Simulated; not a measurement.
Here is a crystal structure:

```cif
data_structure
_symmetry_space_group_name_H-M 'P 1'
_symmetry_Int_Tables_number 1
_cell_length_a 9.5767
_cell_length_b 9.5767
_cell_length_c 3.0674
_cell_angle_alpha 90.000
_cell_angle_beta 90.000
_cell_angle_gamma 90.000
_cell_volume 281.32
loop_
_atom_site_label
_atom_site_type_symbol
_atom_site_fract_x
_atom_site_fract_y
_atom_site_fract_z
_atom_site_occupancy
Hg1 Hg 0.04000 0.22000 0.00000 1
Hg2 Hg 0.78000 0.04000 0.00000 1
Hg3 Hg 0.96000 0.78000 0.00000 1
Hg4 Hg 0.22000 0.96000 0.00000 1
Hg5 Hg 0.54000 0.28000 0.00000 1
Hg6 Hg 0.28000 0.46000 0.00000 1
Hg7 Hg 0.46000 0.72000 0.00000 1
Hg8 Hg 0.72000 0.54000 0.00000 1
Pd1 Pd 0.21000 0.71000 0.50000 1
Pd2 Pd 0.29000 0.21000 0.50000 1
Pd3 Pd 0.79000 0.29000 0.50000 1
Pd4 Pd 0.71000 0.79000 0.50000 1
Hg9 Hg 0.00000 0.50000 0.00000 1
Hg10 Hg 0.50000 0.00000 0.00000 1
```

What crystal do these data define?

Answer. The formula is Hg$_{5}$Pd$_{2}$. Space group: P4/mbm (No. 127). Lattice: primitive tetragonal. With Z = 2, the cell contains 10 Hg, 4 Pd. By contacts within bonding range, the coordination numbers are Hg 6 to 9 (mean 8.4) and Pd 10.

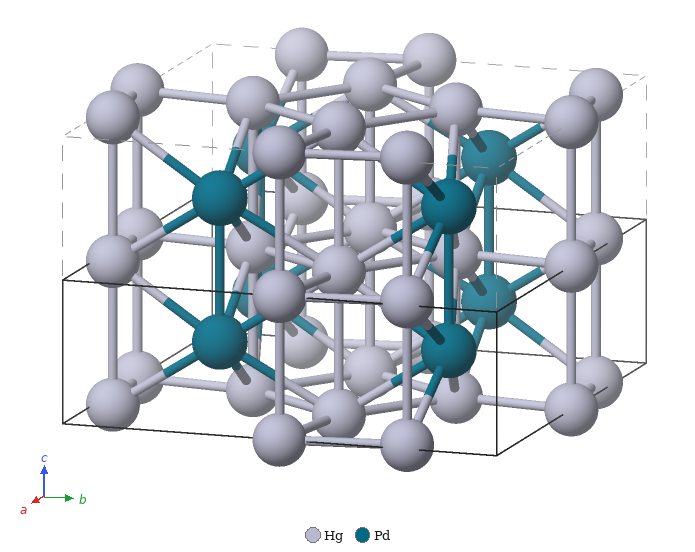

A ball-and-stick rendering, viewed slightly off an axis. The solid box is one conventional unit cell, and 1×1×2 cells are shown.

The geometry is that of a structure as deposited in the Crystallography Open Database, scaled to 103.6 % of the listed volume, without relaxation. It went into a calculation with the program.

At this level of theory the cell isn't at rest (force components up to 1.0 eV/Å), so its distances can differ from those at equilibrium, the more so the softer the solid.

Time and hardware: the run behind this (14 atoms in its input) took 2.7 min of wall time on one thread (processor not recorded). The program was a development build.
